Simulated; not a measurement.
# Ba (P1): convergence with k mesh

Aim: find how far k mesh must go before the results for Ba settle, at r2SCAN. This setting moves, with any that are tied to it; all else stays.

Everything below comes from runs of the program. Logs are shortened: lines on timing, memory, paths and dates and some standing lists are left out, and cuts for length are marked.

## 1. The cell of the first run

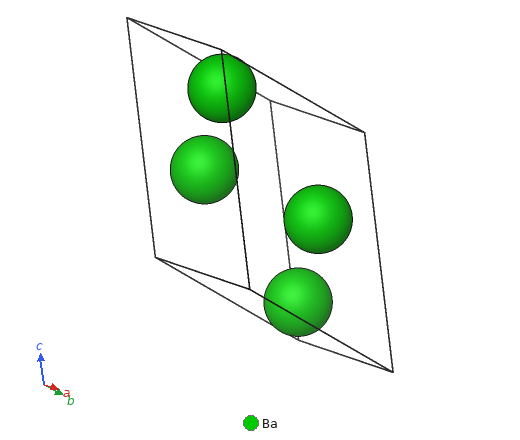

The structure, seen slightly off an axis (barium green).

This isn't the form of Ba at room conditions, which is bcc.

The cell isn't the ideal one: atoms moved at random, drawn with an rms of 0.05 Å.

## 2. With k mesh 2 × 2 × 2

input.yaml

```yaml
crystal:
  lattice:
    - [-4.1311947479, 4.1311947479, 3.8367706453]
    - [4.1311947479, -4.1311947479, 3.8367706453]
    - [4.1311947479, 4.1311947479, -3.8367706453]
  atoms:
    - { symbol: Ba, position: [0.685935, 0.183869, 0.860234] }
    - { symbol: Ba, position: [0.313071, 0.817254, 0.137688] }
    - { symbol: Ba, position: [0.187142, 0.318979, 0.500952] }
    - { symbol: Ba, position: [0.826857, 0.692359, 0.508843] }
hamiltonian:
  xc: r2scan
  pseudopotentials: { kind: paw }
kpoints:
  mp_grid: { grid: [2, 2, 2] }
scf:
  occupations: { method: fermi_dirac, width: 0.05 }
output:
  forces: true
  stress: true
  eigenvalues: true
```

Potentials or basis: built-in PAW.

On the command line:

```console
$ dft run input.yaml --threads 2 --pin off --max-ram 5632MiB --backend cpu --events-out ev --progress --plain --runs-dir out
```

Wall time 10 s (2 threads of Arm Neoverse V2, shared host); peak memory 1.1 GiB.

Results:

- Free energy: -23857.3108 eV
- Pressure: 0.0 GPa
- Largest force: 0.124 eV/Å
- Band gap on the k mesh: none (metal or under the smearing width)

## 3. With k mesh 3 × 3 × 2

Edit input.yaml of step 2 so:

```diff
@@ -14,3 +14,3 @@
 kpoints:
-  mp_grid: { grid: [2, 2, 2] }
+  mp_grid: { grid: [3, 3, 2] }
 scf:
```

Potentials or basis: built-in PAW.

On the command line:

```console
$ dft run input.yaml --threads 2 --pin off --max-ram 5632MiB --backend cpu --events-out ev --progress --plain --runs-dir out
```

Wall time 12 s (2 threads of Arm Neoverse V2, shared host); peak memory 1 GiB.

What came out:

```
Free energy            : -23857.3235 eV
Pressure               : 0.0 GPa
Largest force          : 0.130 eV/Å
Band gap on the k mesh : none (metal or under the smearing width)
```

## 4. With k mesh 3 × 3 × 3

Edit input.yaml of step 3 so:

```diff
@@ -14,3 +14,3 @@
 kpoints:
-  mp_grid: { grid: [3, 3, 2] }
+  mp_grid: { grid: [3, 3, 3] }
 scf:
```

On the command line:

```console
$ dft run input.yaml --threads 2 --pin off --max-ram 5632MiB --backend cpu --events-out ev --progress --plain --runs-dir out
```

Wall time 14 s (2 threads of Arm Neoverse V2, shared host); peak memory 1 GiB.

What came out:

```
Free energy            : -23857.2481 eV
Pressure               : 0.1 GPa
Largest force          : 0.126 eV/Å
Band gap on the k mesh : none (metal or under the smearing width)
```

## 5. With k mesh 4 × 4 × 4

Edit input.yaml of step 4 so:

```diff
@@ -14,3 +14,3 @@
 kpoints:
-  mp_grid: { grid: [3, 3, 3] }
+  mp_grid: { grid: [4, 4, 4] }
 scf:
```

On the command line:

```console
$ dft run input.yaml --threads 2 --pin off --max-ram 5632MiB --backend cpu --events-out ev --progress --plain --runs-dir out
```

It took 23 s on 2 threads of Arm Neoverse V2, shared host; peak memory 1.1 GiB.

It converged, with:

| Quantity | Value |
| --- | --- |
| Free energy | -23857.2639 eV |
| Pressure | -0.1 GPa |
| Largest force | 0.140 eV/Å |
| Band gap on the k mesh | none (metal or under the smearing width) |

## 6. With k mesh 6 × 6 × 5

Edit input.yaml of step 5 so:

```diff
@@ -14,3 +14,3 @@
 kpoints:
-  mp_grid: { grid: [4, 4, 4] }
+  mp_grid: { grid: [6, 6, 5] }
 scf:
```

Potentials or basis: built-in PAW.

On the command line:

```console
$ dft run input.yaml --threads 2 --pin off --max-ram 5632MiB --backend cpu --events-out ev --progress --plain --runs-dir out
```

Run time: 52 s. Hardware: 2 threads of Arm Neoverse V2, shared host; peak memory 1.3 GiB.

Results (log left out):

```yaml
Free_energy: -23857.2771 eV
Pressure: -0.1 GPa
Largest_force: 0.134 eV/Å
Band_gap_on_the_k_mesh: none (metal or under the smearing width)
```

## 7. With k mesh 7 × 7 × 6

Edit input.yaml of step 6 so:

```diff
@@ -14,3 +14,3 @@
 kpoints:
-  mp_grid: { grid: [6, 6, 5] }
+  mp_grid: { grid: [7, 7, 6] }
 scf:
```

On the command line:

```console
$ dft run input.yaml --threads 2 --pin off --max-ram 5632MiB --backend cpu --events-out ev --progress --plain --runs-dir out
```

It took 81 s on 2 threads of Arm Neoverse V2, shared host; peak memory 1.5 GiB.

Results (log left out):

* Free energy: -23857.2770 eV
* Pressure: -0.1 GPa
* Largest force: 0.139 eV/Å
* Band gap on the k mesh: none (metal or under the smearing width)

## 8. With k mesh 8 × 8 × 8

Edit input.yaml of step 7 so:

```diff
@@ -14,3 +14,3 @@
 kpoints:
-  mp_grid: { grid: [7, 7, 6] }
+  mp_grid: { grid: [8, 8, 8] }
 scf:
```

Potentials or basis: built-in PAW.

On the command line:

```console
$ dft run input.yaml --threads 2 --pin off --max-ram 5632MiB --backend cpu --events-out ev --progress --plain --runs-dir out
```

Log:

```text
Warning: RAYON_NUM_THREADS=2 ignored (pool sized by the plan → 2); use --threads N
Engine: dft, aarch64-unknown-linux-gnu
Pseudopotentials: kind: paw
Pseudopotential: Ba, paw, valence charge 10, recommended cutoff 500 eV (meta_gga), Ba.paw
Functional definition: r2SCAN
  parameter k0 = 0.174
  parameter k1 = 0.065
  parameter a1 = 4.9479
  exchange = r2scan_x(k0 = k0, k1 = k1, a1 = a1)
  correlation = r2scan_c
Crystal: 4 atoms, lattice volume = 261.925 Å³
Basis set: ecut = 500 eV, 6689 PW (Γ), exchange–correlation on 216×216×216 points (64 copies of the dense FFT grid, shifted against one another)
Bands: 24, of which v1, the nominal top of the filled ones, is band 20 counted from 1 (19 counted from 0)
Symmetry: 1 space group operations
Space group: P1 (ITA 1), of the structure as read, at distance tolerance 6.4e-5 Å
k-points: 260 of 512 (time reversal used)
Non-local potential: Ba, projectors of the file, l = 0: 3, l = 1: 2, l = 2: 2, l = 3: 2
PAW form: soft (Blöchl's): semilocal exchange-correlation on the pseudo side does not see the compensation charge
PAW frozen core: Ba, regenerated for the run's functional (the file was generated under x = pbe(κ = 0.804, μ = 0.2195149727645171), c = pbe(β = 0.06672455060314922))
PAW one-centre angular grid: Ba, 302 points (default); XC on 160 Gauss nodes
Initial density: superposition of atomic densities (neutral atoms: chi_scale 0, normalization atom), corrected by the library's trained network
Initial wavefunctions: pseudopotential atomic-orbital guess
Functional: x = r2scan, c = r2scan; τ floored in thin density (d = 2e-4 eV/Å³)
SCF iter   1: F=—  HF=-23857.090384 eV  |F-HF|=—  |Δ(HF+E_count)|=         —  Δρ=4.07e-3  dr2=1.38e-1  dr2_τ=4.50e-3  ethr=1.77e-3  ⟨swp⟩=8.2  Hψ=35133  notcnv=0
preconditioner: auto → Kerker (q_TF=auto, 1.995 Å⁻¹)  [metal: Δε(μ)=0.006 eV  Ē_g=1.382 eV  σ=0.050 eV  W_gap=0.03  n_scr=42 (ndim 8)  ℏωp=6.5 eV  f_vac=0.000  D(μ)=3.04/eV (n_scr^D=12)]
SCF iter   2: F=—  HF=-23857.285609 eV  |F-HF|=—  |Δ(HF+E_count)|=   1.95e-1  Δρ=2.91e-3  dr2=7.73e-2  dr2_τ=6.78e-4  ethr=3.46e-4  ⟨swp⟩=2.3  Hψ=13242  notcnv=0
SCF iter   3: F=—  HF=-23857.275924 eV  |F-HF|=—  |Δ(HF+E_count)|=   9.69e-3  Δρ=7.95e-4  dr2=6.56e-3  dr2_τ=1.58e-4  ethr=1.93e-4  ⟨swp⟩=4.1  Hψ=11865  notcnv=0  defer=2
SCF iter   4: F=—  HF=-23857.276097 eV  |F-HF|=—  |Δ(HF+E_count)|=   1.73e-4  Δρ=1.95e-4  dr2=2.29e-4  dr2_τ=1.45e-5  ethr=1.64e-5  ⟨swp⟩=3.0  Hψ=10681  notcnv=0
SCF iter   5: F=—  HF=-23857.276078 eV  |F-HF|=—  |Δ(HF+E_count)|=   1.92e-5  Δρ=4.57e-5  dr2=8.39e-6  dr2_τ=3.85e-7  ethr=5.73e-7  ⟨swp⟩=2.2  Hψ=8263  notcnv=0
SCF iter   6: F=—  HF=-23857.276046 eV  |F-HF|=—  |Δ(HF+E_count)|=   3.16e-5  Δρ=1.21e-5  dr2=6.91e-7  dr2_τ=1.74e-8  ethr=2.10e-8  ⟨swp⟩=2.1  Hψ=10904  notcnv=0
SCF iter   7: F=-23857.276047 eV  HF=-23857.276047 eV  |F-HF|=4.64e-9  |Δ(HF+E_count)|=   4.80e-7  Δρ=2.75e-6  dr2=5.76e-8  dr2_τ=4.93e-10  ethr=2.50e-10  ⟨swp⟩=9.0  Hψ=33944  notcnv=0
SCF 1 converged in 7 iterations: F = -23857.276047 eV  dr2 = 5.76e-8
SCF converged after 7 iterations
Free energy (F): -23857.276047 eV
Harris-Foulkes:  -23857.276047 eV  (|F-HF|=4.64e-9)
Internal energy: -23857.247246 eV  (E = F + TS)
E sigma→0 (E₀):  -23857.261646 eV
Entropy (-TS):   -0.028801 eV (-7.200 meV/atom)
Fermi energy:    5.617407 eV
--- Per-component energies (eV) ---
  E_band       = -377.958679
  E_kinetic    = 664.912281
  E_local      = -1587.977394  (includes V_loc(G=0)·N_el)
  E_nonlocal   = 223.437092
  E_hartree    = 506.438478
  E_xc         = -619.895392
  E_vxc        = -578.712398  (∫ρ·V_xc dr)
  E_paw        = -21006.393138  (= ΣΔE_a)
  E_vpaw       = -141.255720  (= ΣTr[D̂ρ^β])
  E_aug_tail   = -0.000003  (compensation charges beyond the density's cutoff)
  E_vtau       = 28.763259  (kinetic-family band-sum trace: ∫τ·v_τ [+ j·A + Jᵃ·Aᵃ] dr)
  E_ewald      = -2038.050833
  E_core_change = 0.281664  (= ΣΔE_core)
  E_smearing   = -0.028801  (= −TS)
  E_closure    = 0.000000  (closes the sum)
  Σ components = -23857.276047   (vs F -23857.276047, Δ=0.00e0)
--- Forces (eV/Å), atoms counted from 1 ---
  atom   1  Ba     0.09288461     0.05835340    -0.08083662
  atom   2  Ba    -0.06337940     0.01440865     0.09048081
  atom   3  Ba     0.04192336    -0.03784206     0.02252726
  atom   4  Ba    -0.07143071    -0.03492072    -0.03217081
  max |Σ_I F_I| component: 2.15e-6 eV/Å
--- Stress (GPa, compression-positive) ---
       -0.103540       0.002531       0.007106
        0.002531      -0.086775       0.002956
        0.007106       0.002956      -0.027600
  P = ⅓ Tr σ = -0.0726 GPa (-0.726 kbar)
--- Band table (eV; the first three rows and the last of 260) ---
  k-point 0: bands = ["-24.4731", "-24.4152", "-24.3969", "-24.3945", "-9.4969", "-9.3860", "-9.3816", "-9.3703", "-9.3621", "-9.3208", "-9.1930", "-9.0415", "-9.0368", "-9.0080", "-9.0066", "-8.9869", "2.8265", "5.0661", "5.0699", "5.3446", "5.9793", "6.0016", "6.7336", "6.8520"]
  k-point 1: bands = ["-24.4703", "-24.4166", "-24.3984", "-24.3945", "-9.4887", "-9.3864", "-9.3796", "-9.3754", "-9.3604", "-9.3019", "-9.1816", "-9.0625", "-9.0410", "-9.0269", "-9.0033", "-8.9870", "2.9369", "5.1227", "5.1279", "5.2815", "5.9797", "5.9885", "6.6303", "6.9000"]
  k-point 2: bands = ["-24.4623", "-24.4203", "-24.4027", "-24.3945", "-9.4599", "-9.3880", "-9.3865", "-9.3643", "-9.3548", "-9.2602", "-9.1630", "-9.1139", "-9.0951", "-9.0201", "-9.0111", "-8.9873", "3.2513", "5.1857", "5.2781", "5.2908", "5.7062", "5.9760", "6.4701", "6.7993"]
  k-point 259: bands = ["-24.4324", "-24.4305", "-24.4273", "-24.3897", "-9.5275", "-9.5078", "-9.4261", "-9.3302", "-9.3155", "-9.2901", "-9.1246", "-9.0446", "-9.0271", "-9.0251", "-8.9936", "-8.9851", "4.7672", "4.8991", "4.9096", "5.7550", "5.8117", "6.1331", "6.1830", "6.2989"]
```

It took 2.2 min on 2 threads of Arm Neoverse V2, shared host; peak memory 2.1 GiB.

What came out:

| Property | Result |
| --- | --- |
| Free energy | -23857.2760 eV |
| Pressure | -0.1 GPa |
| Largest force | 0.136 eV/Å |
| Band gap on the k mesh | none (metal or under the smearing width) |

## 9. Summary

```
   k mesh  energy less the tightest run, at zero smearing (meV/atom)  pressure (GPa)  largest force (eV/Å)  SCF cycles  CPU time (s)  peak memory (GiB)
2 × 2 × 2                                                      -3.62            0.00                 0.124           8            20                1.1
3 × 3 × 2                                                     -12.07            0.00                 0.130           7            23                  1
3 × 3 × 3                                                       8.30            0.15                 0.126           7            27                  1
4 × 4 × 4                                                       3.32           -0.07                 0.140           7            46                1.1
6 × 6 × 5                                                      -0.46           -0.08                 0.134           7           100                1.3
7 × 7 × 6                                                      -0.34           -0.07                 0.139           7           160                1.5
8 × 8 × 8                                                       0.00           -0.07                 0.136           7           270                2.1
```

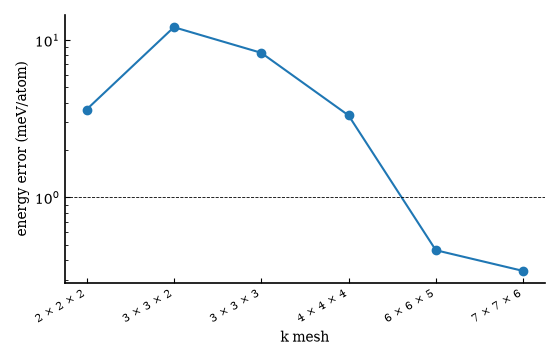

Size of the energy error against the tightest run, which is left out; errors under 0.01 meV/atom are drawn at 0.01, and the dashed line marks 1 meV/atom.

Against the tightest run, the energy stays within 1 meV/atom from 6 × 6 × 5 on; the pressure stays within 0.1 GPa from 4 × 4 × 4 on; the largest force stays within 0.005 eV/Å from 4 × 4 × 4 on. Meshes of other sizes hit other points, so gaps and Fermi surfaces needn't settle smoothly. The tightest run that finished is the yardstick and may itself not be fully converged.

Caveats: the PAW data sets come from PBE, with cores solved anew for the run's functional, which leaves a small shift of forces and pressure.
